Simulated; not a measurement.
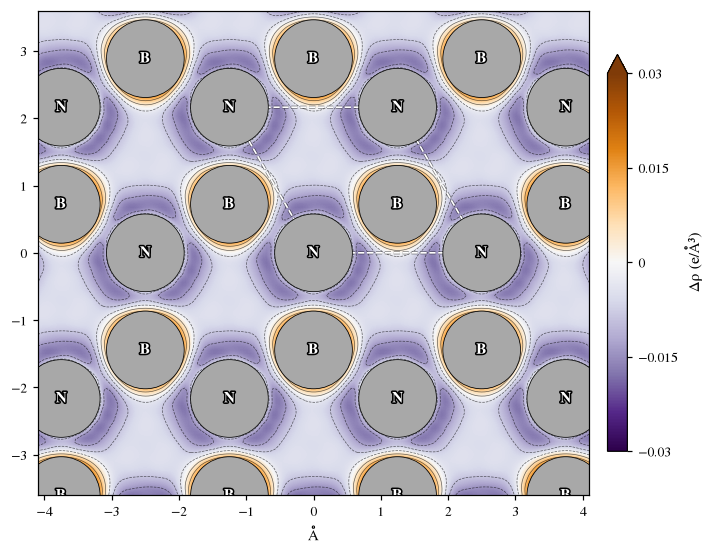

BN. Difference of the valence pseudo-densities of two functionals at the same geometry, on the (001) plane of the calculation cell: B3LYP less r2SCAN50.

Both computed with an electronic-structure code (plane waves, PAW), on the same k-point mesh. Grey discs cover the atomic cores.

### What does the difference map show?

Against r2SCAN50, B3LYP gives less density around N (−0.017 e/Å³ on average at 0.8 Å from the nucleus) and a change of −0.008 e/Å³ at the midpoint of B–N.

Of two timed runs behind this (inputs of 4 atoms), the shorter needed 2.6 min of wall time and the longer 3.5 min, on 2 threads of Intel Xeon at 2.5 GHz (Skylake/Cascade Lake). The hosts were shared, and the program was a development build.
